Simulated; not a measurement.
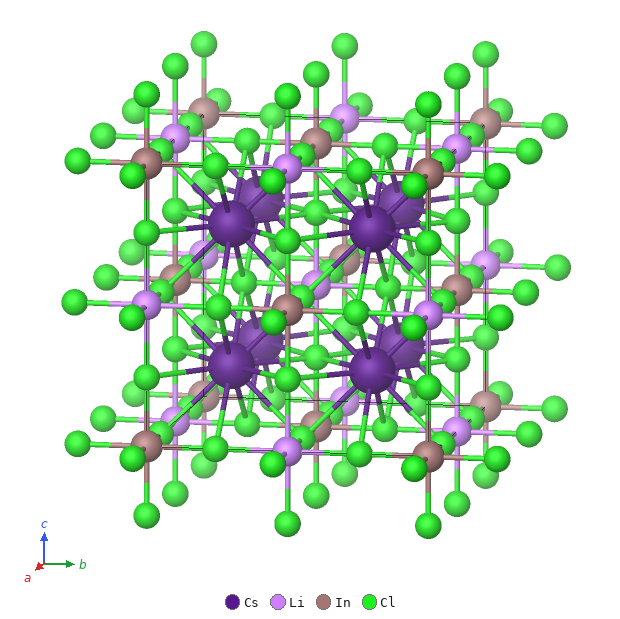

The crystal in a ball-and-stick representation, seen slightly off an axis. The parallelepiped is the conventional unit cell. Some neighbours outside the box are added.

The lattice constants are a = 10.494 Å, b = 10.494 Å, c = 10.494 Å, α = 90.00°, β = 90.00°, γ = 90.00°.

Bonds shown: Cl–Cs up to 4.50 Å, Cl–In up to 3.17 Å, Cl–Li up to 2.99 Å (cut-off distances).

The composition is Cs₂LiInCl₆.

> Which Bravais lattice does it have?

Face-centred cubic.

> Which of the 230 space groups is it?

Fm-3m (No. 225), with Cs on 8c, Li on 4b, In on 4a and Cl on 24e.

> What structure family is shown?

Double perovskite (elpasolite, K₂NaAlF₆ type).

> How is Cs coordinated?

Each Cs has twelve Cl in a cuboctahedral arrangement at about 3.7 Å.

> Describe the connectivity.

With all bonds counted the structure is a three-dimensional framework. Leaving out the bonds to Cs and Li, what remains is separate InCl6 groups.

Provenance: a structure listed in the Materials Project. Earlier steps of the study may have refined or changed the cell and positions. A calculation with the program used it as input.

The PBE single point behind this (10 atoms in its input) took 7.1 s on 2 threads of AMD EPYC (Zen 3), with a peak memory of 0.63 GiB. Launch command: `dft run input.yaml --threads 2 --pin off --max-ram 5120MiB --backend cpu --events-out ev --progress --plain --runs-dir out`. The host was shared with other jobs. The program was a development build.
